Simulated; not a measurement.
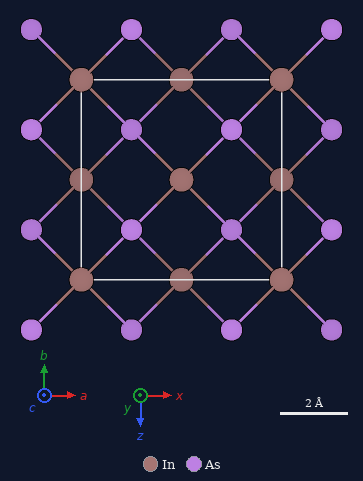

A scan of crystalline InAs (F-43m): the cell is strained in shear in the xz plane, with the atoms kept at their fractional coordinates. x, y and z are the Cartesian axes of the input. The picture shows the reference cell. A ball-and-stick model of the conventional cell (4 times the calculation's cell), seen along the c axis. Lengths and directions refer to the drawn axes.

All numbers below come from DFT PBE, scalar-relativistic, plane waves, PAW. Settings: plane-wave cutoff 420 eV; k-point mesh 14 × 14 × 14; occupations gaussian; smearing width 0.15 eV; no spin polarisation. Energies (free energies at the smearing named) are counted from the cell as listed in its source, which wasn't relaxed.

```
In As
1.0
     0.00000    3.02400    3.02400
     3.02400    0.00000    3.02400
     3.02400    3.02400    0.00000
In As
1 1
Direct
  0.00000 0.00000 0.00000
  0.75000 0.75000 0.75000
```

Q: Give the energy at each point (the strain: −0.1000, −0.0750, −0.0500, −0.0250, 0.0000, 0.0125, 0.0250, 0.0375, 0.0500, 0.0625, 0.0750, 0.0875, 0.1000).

A:
```csv
engineering shear strain,ΔE (meV/atom)
−0.1000,57.3
−0.0750,32.1
−0.0500,14.2
−0.0250,3.5
0.0000,0.0
0.0125,0.9
0.0250,3.5
0.0375,8.0
0.0500,14.2
0.0625,22.2
0.0750,32.1
0.0875,43.7
0.1000,57.3
```

Points that are alike by symmetry were computed once.

The lowest computed point lies at the strain 0.00 (0.0 meV/atom). The end points stand at 57.3 meV/atom (−0.10) and 57.3 meV/atom (0.10). The unrelaxed reference is under a pressure of 3.9 GPa. The distortion takes the space group from F-43m to Imm2. At the strain −0.10 the cell of the drawing goes a 6.048 → 6.056 Å, b 6.048 → 6.056 Å, γ 90.0° → 84.3°.

As a plot (hollow markers are points alike by symmetry):

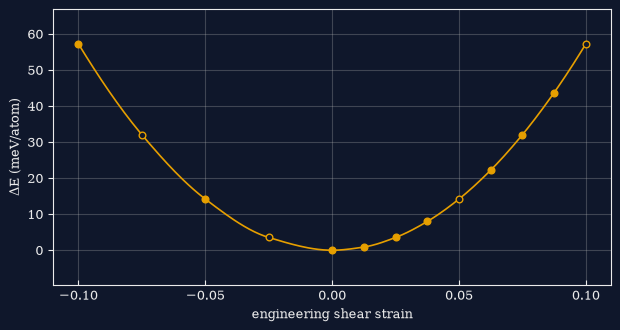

Timing: 9 of the runs behind this (PBE single point; inputs of 2 atoms) took 12 to 41 s of wall time each (median 37 s), on one thread of Intel Xeon at 2.5 GHz (Skylake/Cascade Lake) or Intel Xeon at 2.7 GHz. Launch command: `dft run input.yaml --threads 1 --pin off --max-ram 2560MiB --backend cpu --events-out ev --progress --plain --runs-dir out`. The hosts were shared, so the times are rough. The program was a development build.
